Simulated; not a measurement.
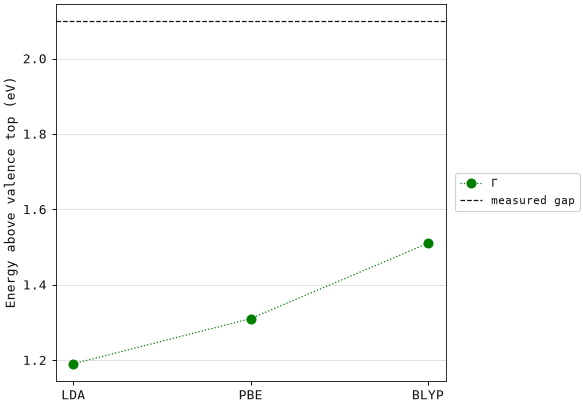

Lowest conduction level at Γ, counted from the valence-band top at Γ, by several methods on one cell of chalcopyrite-type ZnSiP2, space group I-42d, 8 atoms in the primitive cell; a = 5.373 Å, c = 10.460 Å (tetragonal axes). All runs are without spin-orbit coupling and carry no moments. The dashed line is the measured gap, 2.10 eV (arXiv:1506.05371).

| method | program | Γ (eV) |
| --- | --- | --- |
| LDA | unnamed code | 1.19 |
| PBE | unnamed code | 1.31 |
| BLYP | unnamed code | 1.51 |

Q: One method is left out: r2SCAN. Predict its row. It was run as: r2SCAN, built-in PAW, 7×7×7 k mesh, 500 eV cutoff, Fermi-Dirac smearing of 0.05 eV.

A: r2SCAN gives 1.56 eV at Γ, which is +0.25 eV from PBE at Γ.

Q: How far does each method lie from the measured gap?

A: The misses are −0.91 eV for LDA, −0.79 eV for PBE, −0.59 eV for BLYP and −0.54 eV for r2SCAN. The measured value also holds zero-point and thermal shifts, which these runs lack.

Q: How do the methods rank at Γ?

A: From low to high: LDA 1.19, PBE 1.31, BLYP 1.51, r2SCAN 1.56 eV.

Settings. LDA: built-in PAW, 7×7×7 k mesh, 420 eV cutoff, Fermi-Dirac smearing of 0.05 eV. PBE: built-in PAW, 7×7×7 k mesh, 420 eV cutoff, Fermi-Dirac smearing of 0.05 eV. BLYP: built-in PAW, 5×5×5 k mesh, 420 eV cutoff, Fermi-Dirac smearing of 0.05 eV.

These are four of the 9 methods that were run on this cell. LDA, GGA and most meta-GGA functionals understate gaps. The cell is a database's computed one. LDA, BLYP and r2SCAN: the PAW data sets were made with another functional.

Wall time of the runs with 8 atoms in the input, where recorded: BLYP band structure, 6.3 s; LDA single point, 6.5 s; r2SCAN single point, 16 s; PBE band structure, 32 s. They ran on 4 threads of various AMD EPYC, Arm Neoverse and Intel Xeon processors. Launch command: `dft run input.yaml --threads 4 --pin off --max-ram 11264MiB --backend cpu --events-out ev --progress --plain --runs-dir out`. This isn't a like-for-like benchmark. The hosts were shared with other jobs. The program was a development build.
